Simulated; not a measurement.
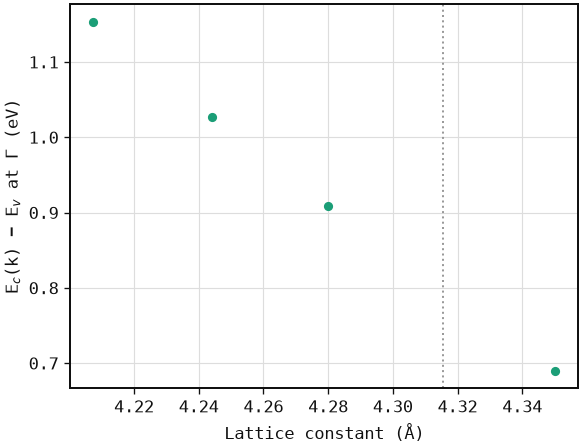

Lowest conduction level at Γ, counted from the valence-band top at L. One run is left out (dotted line).

System: rocksalt ZnO, space group Fm-3m, 2 atoms in the primitive cell. The cell is scaled uniformly. PBE, built-in PAW set, no spin polarisation, no spin-orbit coupling, 10×10×10 k mesh, 420 eV cutoff, Fermi-Dirac smearing of 0.03 eV.

```csv
cell,Γ (eV),pressure (GPa)
a = 4.207 Å,1.15,17.3
a = 4.244 Å,1.03,11.4
a = 4.280 Å,0.91,6.2
a = 4.350 Å,0.69,−2.2
```

> Estimate the values at a = 4.315 Å.

A fit through the other points against the logarithm of the volume gives 0.80 eV at Γ (a straight line). The run itself gives 0.80 eV, within 0.01 eV of the estimate.

> What is the deformation potential dE/d ln V?

A straight line against ln V has a slope of −4.6 eV at Γ.

LDA, GGA and most meta-GGA functionals understate gaps. The usual form of ZnO is wurtzite.

Run times: 5 timed runs behind this (inputs of 2 atoms) needed 0.92 to 8.3 s of wall time each (median 0.94 s), on one thread (processor not recorded). The program was a development build.
